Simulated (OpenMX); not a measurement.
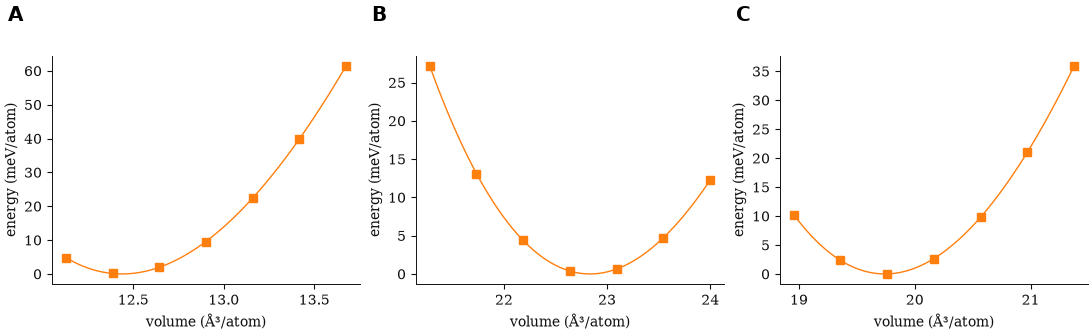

Each panel shows the energy against volume for one of these solids: Ge, Fd-3m (No. 227); Si, Fd-3m (No. 227); TiPbO₃, P4mm (No. 99).

How it was computed, with OpenMX 3.8.5: DFT in numerical atomic orbitals with pseudopotentials, no spin polarisation; energies at scaled volumes of the given cell, shape and fractions fixed, counted from the fit's minimum, third-order Birch-Murnaghan fit. Level: LDA.

> Which panel belongs to which solid?

A is TiPbO₃ (energy from 0.15 meV/atom to 61.39 meV/atom, V0 12.44 Å³/atom, B0 190 GPa); B is Ge (energy from 0.40 meV/atom to 27.15 meV/atom, V0 22.83 Å³/atom, B0 72.4 GPa); C is Si (energy from 0.02 meV/atom to 35.89 meV/atom, V0 19.74 Å³/atom, B0 97.5 GPa).

For TiPbO₃, limits of the calculation: spin-orbit coupling left out, heavy elements; shape and atomic fractions are frozen while scaling, which makes layered, chain and framework solids too stiff.

Run times: 21 of the runs behind this (LDA single point; inputs of 2 to 5 atoms) needed 29 s to 8.4 min of wall time each (median 57 s), on one thread of Arm Neoverse V1 or Arm Neoverse V2. Launch command of the longest: `openmx TiPbO3.dat -nt 1 > TiPbO3.std`. The hosts were shared with other jobs.
